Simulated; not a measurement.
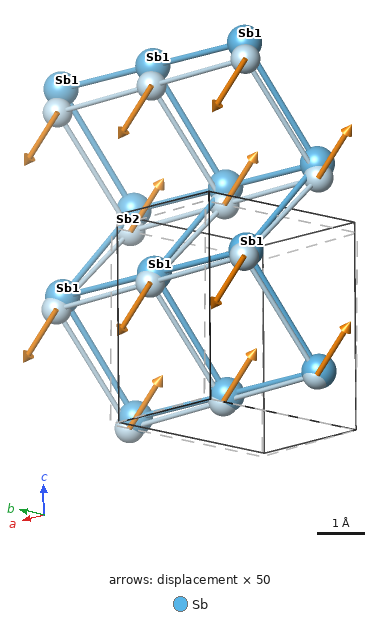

A symmetric starting cell of Sb, drawn pale, and a changed version of it, drawn solid. The orange arrows show how the atoms are displaced (without the part that the change of the cell carries along), magnified 50 times. Besides, the cell is strained by +6.3 % along [1 0 3], −2.8 % roughly along [3 0 −1], −4.0 % along b (volume −0.9 %). Style: ball-and-stick. Shown: the cell of the calculation, repeated 2 × 1 × 2 with one cell outlined, from a free direction.

These are results of DFT PBE, scalar-relativistic, plane waves, PAW, not measurements. Set-up: plane-wave cutoff 420 eV; k-point mesh 14 × 10 × 10; occupations gaussian; smearing width 0.1 eV; no spin polarisation.

Question: Describe the displacements and the computed response.

Answer: Atoms are displaced by 0.03 Å relative to the cell: Sb1 0.03 Å along [2 0 −1]. No relaxation follows. The starting cell wasn't computed here and needn't be at equilibrium, so the pressure needn't be due to the change alone. Among the bonded contacts that change: Sb–Sb 3.122 → 3.050 Å, Sb–Sb 3.040 → 3.097 Å, Sb–Sb 3.152 → 3.159 Å. The space group stays P2_1/m (No. 11). The pressure is 0.7 GPa (not all of it need come from the change, since the unchanged cell can be under pressure at this level too). The principal stresses (compression positive) are 2.9 GPa roughly along a, 1.0 GPa along b, −1.8 GPa along c. The largest forces, 0.039 eV/Å, act on Sb1 and Sb2.

The PBE single point behind this (2 atoms in its input) took 11 s on one thread (processor not recorded). Command: `dft run input.yaml --threads 1 --pin off --max-ram 1331MiB --backend cpu --events-out ev --progress --plain --runs-dir out`. The program was a development build.
